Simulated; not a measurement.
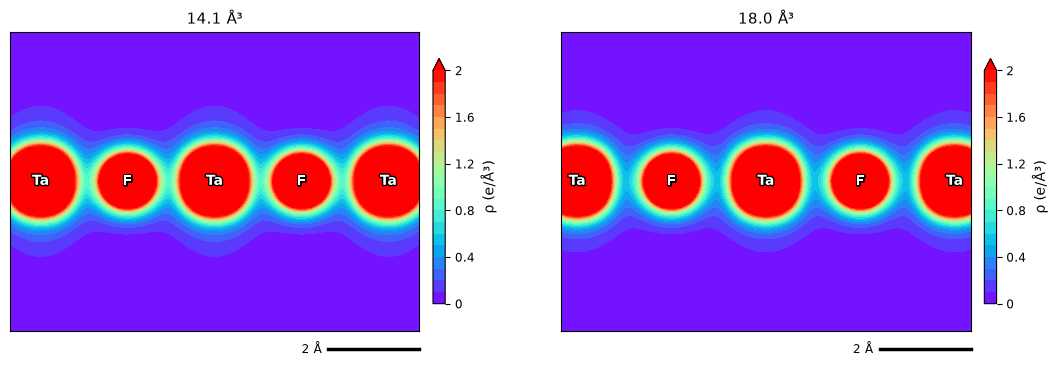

TaF$_{3}$. The valence charge density (pseudo) of cells scaled evenly to different volumes (given per atom above each panel), on the (101) plane of each (indices in the axes of the cell below), at one length scale and on one colour scale.

All numbers below come from an electronic-structure code, DFT PBEsol, scalar-relativistic, plane waves, PAW.

Core electrons are frozen (PAW), and the valence fields are smoothed inside the atomic spheres.

The largest cell:

```yaml
crystal:
  lattice:
    - [4.15702, 0.00000, 0.00000]
    - [0.00000, 4.15702, 0.00000]
    - [0.00000, 0.00000, 4.15702]
  atoms:
    - { symbol: Ta, position: [0.00000, 0.00000, 0.00000] }
    - { symbol: F, position: [0.50000, 0.00000, 0.00000] }
    - { symbol: F, position: [0.00000, 0.50000, 0.00000] }
    - { symbol: F, position: [0.00000, 0.00000, 0.50000] }
```

| volume (Å³/atom) | Ta–F contact in the plane (Å) | ρ at its midpoint (e/Å³) | pressure (GPa) | 
| --- | --- | --- | --- |
| 14.06 | 1.915 | 0.888 | 32.6 | 
| 16.92 | 2.038 | ? | ? | 
| 17.96 | 2.079 | 0.549 | −6.0 | 

**Estimate the missing row, and compare with the calculation.**

Over the known rows ln ρ falls by 2.93 per Å of Ta–F distance (the line through the two), which gives 0.619 e/Å³ at 2.038 Å; the calculation gives 0.617 e/Å³. For the pressure, a straight line in volume between the neighbouring rows gives 4.3 GPa; the calculation gives 0.0, lower because pressure rises ever faster on compression.

Wall time of the runs with 4 atoms in the input: PBEsol single point (2 runs), 12 to 13 s each; PBEsol cell relaxation, 18 s. They ran on one thread of Arm Neoverse V1. Launch command of the longest: `dft run input.yaml --threads 1 --pin off --max-ram 3072MiB --backend cpu --events-out ev --progress --plain --runs-dir out`. This isn't a like-for-like benchmark. The hosts were shared with other jobs. The program was a development build.
